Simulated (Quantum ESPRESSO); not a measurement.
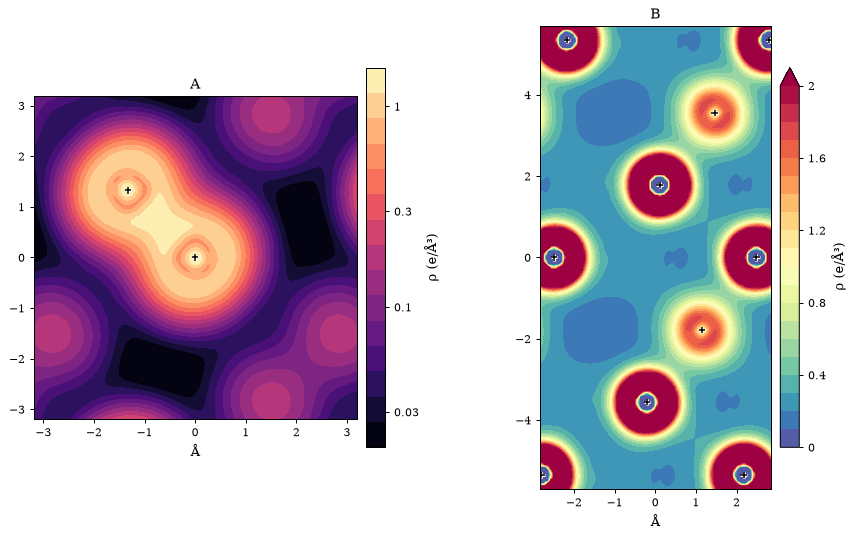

The valence charge density (pseudo) of 2 systems, each on a plane through atoms (crosses mark nuclei in the plane).

Theory: Kohn-Sham DFT of a periodic cell, PBE, SSSP 1.3 efficiency PBE (Quantum ESPRESSO 7.5).

System 1: Ta2C, the (11̄0) plane of the conventional cell. Space group P1; not relaxed (largest force 1.3 eV/Å); computed pressure about 7 GPa in this cell.

```yaml
crystal:
  lattice:
    - [1.54150, 2.66836, 0.12048]
    - [-1.56603, 2.68252, 0.03766]
    - [0.13189, 0.14540, 4.97019]
  atoms:
    - { symbol: Ta, position: [0.33517, 0.33283, 0.24943] }
    - { symbol: Ta, position: [0.67008, 0.66456, 0.74958] }
    - { symbol: C, position: [0.99475, 0.00261, 0.00099] }
```

System 2: S, the (001) plane of the conventional cell. Space group P4₂/mnm; a cell that goes back to a database of computed crystals (as listed there, or changed since), not necessarily the ambient phase; not relaxed (largest force 0.8 eV/Å); computed pressure about 3 GPa in this cell.

```cif
data_structure
_symmetry_space_group_name_H-M 'P 1'
_symmetry_Int_Tables_number 1
_cell_length_a 5.6781
_cell_length_b 5.6781
_cell_length_c 2.9496
_cell_angle_alpha 90.000
_cell_angle_beta 90.000
_cell_angle_gamma 90.000
_cell_volume 95.10
loop_
_atom_site_label
_atom_site_type_symbol
_atom_site_fract_x
_atom_site_fract_y
_atom_site_fract_z
_atom_site_occupancy
S1 S 0.61661 0.38339 0.00000 1
S2 S 0.38339 0.61661 0.00000 1
S3 S 0.11661 0.11661 0.50000 1
S4 S 0.88339 0.88339 0.50000 1
```

Question: Match each panel to its system.

Answer: Panel A is system 2, S: the plane holds S. S–S (1.87 Å): ρ at the midpoint is about 1.4 e/Å³. Panel B is system 1, Ta2C: the plane holds Ta and C. Ta–Ta (2.97 Å): ρ at the midpoint is about 0.3 e/Å³.

Time and hardware: of two timed runs behind this (PBE single point; inputs of 3 to 4 atoms), the shorter took 47 s of wall time and the longer 2.5 min, on one thread of Intel Xeon Platinum 8375C (Ice Lake) or Intel Xeon Platinum 8488C (Sapphire Rapids). The hosts were shared with other jobs.
